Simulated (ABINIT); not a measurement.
# CuO (Tenorite) (Cc) in ABINIT: reference runs, part 2 of 2

ABINIT 10.8.3 (patched build).

## 3. Single point, PBE (atoms moved at random, drawn with an rms of 0.05 Å)

Contents of run.abi:

```
# Pseudopotentials
pp_dirpath "./"
pseudos "Cu.GGA_PBE-JTH.xml, O.GGA_PBE-JTH.xml"

# Structure
acell 3*1.0 Angstrom
rprim
     2.3446500000    -1.7134000000     0.0000000000
     2.3446500000     1.7134000000     0.0000000000
    -0.8605543552     0.0000000000     5.0594363927
ntypat 2
znucl 29 8
natom 4
typat 1 1 2 2
xred
     0.5057020000    -0.0099960000     0.4952360000
     0.0115430000     0.5010150000    -0.0027230000
     0.4001180000     0.5775250000     0.7609880000
     0.5763470000     0.4140770000     0.2581400000
chkprim 0
chksymtnons 0
tolsym 1.0e-6

# Plane-wave basis
ecut 26.0
pawecutdg 48.0
pawxcdev 0

# k points
kptopt 1
ngkpt 10 10 5
nshiftk 1
shiftk 0.0 0.0 0.0

# Exchange and correlation
ixc 11

# Bands and occupations
nband 30
occopt 3
tsmear 0.05 eV

# SCF cycle
nstep 100
tolvrs 1.0e-9

# Output
iomode 3
prtwf 0
prtden 0
prteig 0
prtebands 0
enunit 1
```

Potentials or basis: JTH PAW PBE v2.0.

Command:

```console
$ mpirun --bind-to none -np 4 abinit run.abi > log 2>&1
```

run.abo:

```text
.Version 10.8.3 of ABINIT
 Symmetries : space group P1 (#  1); Bravais aP (primitive triclinic)
================================================================================
 Values of the parameters that define the memory need of the present run
     intxc =       0    ionmov =       0      iscf =      17    lmnmax =      18
     lnmax =       6     mgfft =      48  mpssoang =       3    mqgrid =    3001
     natom =       4  nloc_mem =       2    nspden =       1   nspinor =       1
    nsppol =       1      nsym =       1    n1xccc =       1    ntypat =       2
    occopt =       3   xclevel =       2
       mpw =        1751          nfft =       34992          nkpt =         252
Pmy_natom=         1
 PAW method is used; the additional fine FFT grid is defined by:
   mgfftf=        64    nfftf =     82944
================================================================================
================================================================================

--------------------------------------------------------------------------------
------------- Echo of variables that govern the present computation ------------
--------------------------------------------------------------------------------
 -outvars: echo values of preprocessed input variables --------
            acell      1.8897261259E+00  1.8897261259E+00  1.8897261259E+00 Bohr
              amu      6.35460000E+01  1.59994000E+01
          chkprim           0
      chksymtnons           0
             ecut      2.60000000E+01 Hartree
           enunit           1
                       outvar_i_n : Printing only first  50 k-points.
              ixc          11
                       outvar_i_n : Printing only first  50 k-points.
         kptrlatt       10    0    0      0   10    0      0    0    5
          kptrlen      4.84913173E+01
            natom           4
            nband          30
            ngfft          27      27      48
          ngfftdg          36      36      64
             nkpt         252
            nstep         100
             nsym           1
           ntypat           2
                       prtocc : prtvol=0, do not print more k-points.
           occopt           3
        pawecutdg      4.80000000E+01 Hartree
         pawxcdev           0
           prtden           0
        prtebands           0
           prteig           0
            prtwf           0
            rprim      2.3446500000E+00 -1.7134000000E+00  0.0000000000E+00
                       2.3446500000E+00  1.7134000000E+00  0.0000000000E+00
                      -8.6055435520E-01  0.0000000000E+00  5.0594363927E+00
          spgroup           1
           tolsym      1.00000000E-06
           tolvrs      1.00000000E-09
           tsmear      1.83746611E-03 Hartree
            typat      1  1  2  2
           useylm           1
                       outvars : Printing only first  50 k-points.
           xangst      7.3607957625E-01 -8.8359695320E-01  2.5056150414E+00
                       1.2041124042E+00  8.3866132480E-01 -1.3776845297E-02
                       1.6373591223E+00  3.0396915380E-01  3.8501703816E+00
                       2.1000541303E+00 -2.7803341800E-01  1.3060429104E+00
            xcart      1.3909888060E+00 -1.6697562472E+00  4.7349262052E+00
                       2.2754426688E+00  1.5848402163E+00 -2.6034464491E-02
                       3.0941603109E+00  5.7441845141E-01  7.2757675593E+00
                       3.9685271559E+00 -5.2540701387E-01  2.4680634094E+00
             xred      5.0570200000E-01 -9.9960000000E-03  4.9523600000E-01
                       1.1543000000E-02  5.0101500000E-01 -2.7230000000E-03
                       4.0011800000E-01  5.7752500000E-01  7.6098800000E-01
[... 137 lines left out ...]

 ----iterations are completed or convergence reached----

 Mean square residual over all n,k,spin=   40.708E-09; max=  12.469E-05
 reduced coordinates (array xred) for    4 atoms
       0.505702000000     -0.009996000000      0.495236000000
       0.011543000000      0.501015000000     -0.002723000000
       0.400118000000      0.577525000000      0.760988000000
       0.576347000000      0.414077000000      0.258140000000
 rms dE/dt=  1.2199E-01; max dE/dt=  2.2836E-01; dE/dt below (all hartree)
    1       0.033185435806      0.003890137715     -0.172527659692
    2       0.131949742714      0.064971277448     -0.190065580923
    3      -0.127108136295     -0.032443035586      0.228363536135
    4      -0.037690804560     -0.036339256466      0.133589413940

 cartesian coordinates (angstrom) at end:
    1      0.73607957624817    -0.88359695320000     2.50561504137518
    2      1.20411240420921     0.83866132480000    -0.01377684529732
    3      1.63735912229506     0.30396915380000     3.85017038160799
    4      2.10005413034867    -0.27803341800000     1.30604291041158

 cartesian forces (hartree/bohr) at end:
    1     -0.00417217894158     0.00451394576139     0.01731865080361
    2     -0.02221038668520     0.01033309870016     0.01608487899318
    3      0.01801671762079    -0.01462840805412    -0.02083732511585
    4      0.00836584800598    -0.00021863640743    -0.01256620468094
 frms,max,avg= 1.4134023E-02 2.2210387E-02  -1.172E-05  9.926E-06  1.475E-05 h/b

 cartesian forces (eV/Angstrom) at end:
    1     -0.21454206720253     0.23211642368407     0.89056083082584
    2     -1.14210400357598     0.53134929895933     0.82711773349686
    3      0.92645686982667    -0.75222298654008    -1.07149833885989
    4      0.43018920095183    -0.01124273610331    -0.64618022546282
 frms,max,avg= 7.2680068E-01 1.1421040E+00  -6.026E-04  5.104E-04  7.584E-04 e/A
 length scales=  1.889726125908  1.889726125908  1.889726125908 bohr
              =  1.000000000000  1.000000000000  1.000000000000 angstroms
 Fermi (or HOMO) energy (eV) =   5.65914   Average Vxc (eV)= -11.43533
 Eigenvalues (   eV  ) for nkpt= 252  k points:
 kpt#   1, nband= 30, wtk=  0.00200, kpt=  0.0000  0.0000  0.0000 (reduced coord)
-106.99667 -106.90450  -64.53886  -64.49430  -64.43594  -64.39501  -64.07186  -64.00137
 -14.29514  -12.98830   -2.49228    0.05892    0.44314    2.06376    2.25116    2.37434
   2.65193    2.85286    3.18324    3.24971    3.36678    3.48737    3.59663    4.03359
   5.87382    6.58315    7.33571   11.66073   13.77748   18.93065
 prteigrs : prtvol=0 or 1, do not print more k-points.

--- !EnergyTerms
iteration_state     : {dtset: 1, }
comment             : Components of total free energy in Hartree
kinetic             :  3.69000896035838E+01
hartree             :  1.04408836369717E+02
xc                  : -1.13064008808732E+01
Ewald energy        : -2.48224143321025E+02
psp_core            :  1.52386630824103E+01
local_psp           : -2.63108856694133E+02
PAW spherical_terms : -6.20517603887293E+01
internal            : -4.28143572229050E+02
'-kT*entropy'       : -6.91108547661353E-04
total_energy        : -4.28144263337597E+02
total_energy_eV     : -1.16503989186804E+04
...

--- !EnergyTermsDC
iteration_state     : {dtset: 1, }
comment             : '"Double-counting" decomposition of free energy'
band_energy         : -4.35011958176042E+01
Ewald energy        : -2.48224143321025E+02
psp_core            :  1.52386630824103E+01
xc_dc               : -1.01072363184205E+02
PAW spherical_terms : -5.05845371415054E+01
internal            : -4.28143576381929E+02
'-kT*entropy'       : -6.91108547661353E-04
total_energy_dc     : -4.28144267490477E+02
total_energy_dc_eV  : -1.16503990316860E+04
...

--- !EnergyTermsWithPAWCore
iteration_state     : {dtset: 1, }
comment             : 'Components of total free energy, including PAW core contributions'
Total energy        : -3.46041485731296E+03
Total energy DC     : -3.46041486146584E+03
Total energy (eV)   : -9.41626852536741E+04
Total energy DC (eV): -9.41626853666798E+04
...

 Cartesian components of stress tensor (hartree/bohr^3)
  sigma(1 1)= -2.33323401E-04  sigma(3 2)= -2.61516522E-05
  sigma(2 2)= -2.22918102E-04  sigma(3 1)=  9.64595116E-05
  sigma(3 3)= -1.92597971E-04  sigma(2 1)=  6.75050836E-07

-Cartesian components of stress tensor (GPa)         [Pressure=  6.3632E+00 GPa]
- sigma(1 1)= -6.86461147E+00  sigma(3 2)= -7.69408171E-01
- sigma(2 2)= -6.55847700E+00  sigma(3 1)=  2.83793681E+00
- sigma(3 3)= -5.66642793E+00  sigma(2 1)=  1.98606813E-02

== END DATASET(S) ==============================================================
================================================================================

 -outvars: echo values of variables after computation  --------
            acell      1.8897261259E+00  1.8897261259E+00  1.8897261259E+00 Bohr
           etotal     -4.2814426749E+02
            fcart     -4.1721789416E-03  4.5139457614E-03  1.7318650804E-02
                      -2.2210386685E-02  1.0333098700E-02  1.6084878993E-02
                       1.8016717621E-02 -1.4628408054E-02 -2.0837325116E-02
                       8.3658480060E-03 -2.1863640743E-04 -1.2566204681E-02
            rprim      2.3446500000E+00 -1.7134000000E+00  0.0000000000E+00
                       2.3446500000E+00  1.7134000000E+00  0.0000000000E+00
                      -8.6055435520E-01  0.0000000000E+00  5.0594363927E+00
           strten     -2.3332340129E-04 -2.2291810239E-04 -1.9259797071E-04
                      -2.6151652177E-05  9.6459511582E-05  6.7505083570E-07
           xangst      7.3607957625E-01 -8.8359695320E-01  2.5056150414E+00
                       1.2041124042E+00  8.3866132480E-01 -1.3776845297E-02
                       1.6373591223E+00  3.0396915380E-01  3.8501703816E+00
                       2.1000541303E+00 -2.7803341800E-01  1.3060429104E+00
             xred      5.0570200000E-01 -9.9960000000E-03  4.9523600000E-01
                       1.1543000000E-02  5.0101500000E-01 -2.7230000000E-03
                       4.0011800000E-01  5.7752500000E-01  7.6098800000E-01
                       5.7634700000E-01  4.1407700000E-01  2.5814000000E-01
 Calculation completed.
```

It took 3 min on 4 MPI ranks of Arm Neoverse V1, shared host; peak memory 0.68 GiB.

Results:

```yaml
Free_energy: -11650.3990 eV
Pressure: 6.4 GPa
Largest_force: 1.604 eV/Å
Band_gap_on_the_k_mesh: none (metal or under the smearing width)
Valence_electrons_inside_the_program's_atomic_spheres: Cu 17.31, 17.32; O 4.51
```

Forces on the atoms (eV/Å):
```
Cu  -0.215  0.232  0.891
Cu  -1.142  0.531  0.827
O    0.926 -0.752 -1.071
O    0.430 -0.011 -0.646
```

Stress tensor (GPa, compression positive):
```
 6.86 -0.02 -2.84
-0.02  6.56  0.77
-2.84  0.77  5.67
```

Levels at points of the mesh, in eV from the Fermi level:
| k point | band 22 | band 23 | band 24 | band 25 | band 26 | band 27 | band 28 | band 29 |
| --- | --- | --- | --- | --- | --- | --- | --- | --- |
| (0.00, 0.00, 0.00) | -2.17 | -2.06 | -1.63 | 0.21 | 0.92 | 1.68 | 6.00 | 8.12 |
| (0.50, 0.00, 0.00) | -1.57 | -1.48 | -1.38 | 0.00 | 0.27 | 4.90 | 6.28 | 6.91 |
| (0.00, 0.50, 0.00) | -1.58 | -1.48 | -1.35 | -0.11 | 0.36 | 4.86 | 6.27 | 6.88 |
| (0.50, 0.50, 0.00) | -2.08 | -1.67 | -1.21 | -0.65 | 1.02 | 3.36 | 6.94 | 8.55 |

Caveat: the run has no spin polarisation, though such a crystal can be magnetic; semilocal functionals often make such compounds metallic where correlation or magnetic order opens a gap, which also shifts bond lengths.

## 4. Equation of state, PBE

Contents of run.abi:

```
ndtset 7
scalecart1 3*0.9795861087
scalecart2 3*0.9864848297
scalecart3 3*0.9932883884
scalecart4 3*1.0000000000
scalecart5 3*1.0066227096
scalecart6 3*1.0131594038
scalecart7 3*1.0196128224

pp_dirpath "./"
pseudos "Cu.GGA_PBE-JTH.xml, O.GGA_PBE-JTH.xml"

acell 5.4877344662 5.4877344662 9.6982634442
rprim
     0.8073908068    -0.5900170210     0.0000000000
     0.8073908068     0.5900170210     0.0000000000
    -0.1676807457     0.0000000000     0.9858413501
ntypat 2
znucl 29 8
natom 4
typat 1 1 2 2
xred
     0.4968000000     0.0032000000     0.5000000000
     0.0032000000     0.4968000000     0.0000000000
     0.4056000000     0.5714000000     0.7537000000
     0.5714000000     0.4056000000     0.2537000000
chkprim 0
chksymtnons 0
tolsym 1.0e-6

ecut 707.496042 eV
pawecutdg 48.0
pawxcdev 0

kptopt 1
ngkpt 10 10 5
nshiftk 1
shiftk 0.0 0.0 0.0

ixc 11

nband 30
occopt 3
tsmear 0.00183747

nstep 100
tolvrs 1.0e-9

iomode 3
prtwf 0
prtden 0
prteig 0
prtebands 0
```

Command:

```console
$ mpirun --bind-to none -np 4 abinit run.abi > log 2>&1
```

Wall time 11 min (4 MPI ranks of Arm Neoverse V1, shared host); peak memory 0.68 GiB.

Results (log left out):

* Equilibrium volume: 10.52 Å³/atom
* Bulk modulus at fixed shape and positions: 161 GPa
* Pressure derivative of the bulk modulus: 4.7

Energy against volume, from the lowest point:
| volume (Å³/atom) | energy (meV/atom) |
| --- | --- |
| 9.553 | 53.29 |
| 9.756 | 31.82 |
| 9.959 | 16.37 |
| 10.163 | 6.29 |
| 10.366 | 1.00 |
| 10.569 | 0.00 |
| 10.772 | 2.85 |

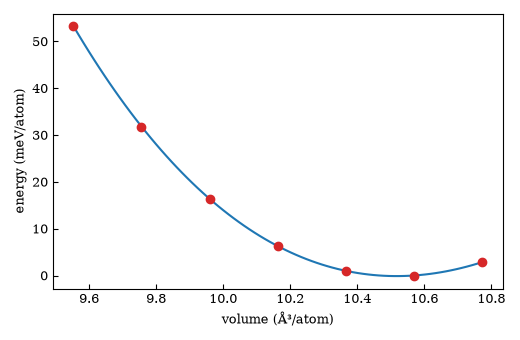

E(V) and its fit.

Caveat: pressures at fixed basis lie under the slope of the energies; the cell was scaled at fixed shape and fractional positions, which overstates the stiffness of a crystal with free parameters, most of all of layers and chains; the run has no spin polarisation, though such a crystal can be magnetic.

## 5. The runs side by side

| task | cell | gap on the mesh (eV) | pressure (GPa) | largest force (eV/Å) |
| --- | --- | --- | --- | --- |
| single point | as given | none | 5.5 | 0.77 |
| single point | atoms moved at random, drawn with an rms of 0.05 Å | none | 6.4 | 1.60 |
| equation of state | as given | - | - | - |

Alike in all rows: level PBE; potentials or basis JTH PAW PBE v2.0; no spin polarisation; k mesh 10 × 10 × 5; cutoff (eV) 707; smearing fermi-dirac 0.05 eV.

Caveats: the run has no spin polarisation, though such a crystal can be magnetic; semilocal functionals often make such compounds metallic where correlation or magnetic order opens a gap, which also shifts bond lengths (some runs); pressures at fixed basis lie under the slope of the energies (some runs); the cell was scaled at fixed shape and fractional positions, which overstates the stiffness of a crystal with free parameters, most of all of layers and chains (some runs).

Total energies depend on the potentials used, so only differences within one code and one set of settings carry meaning.
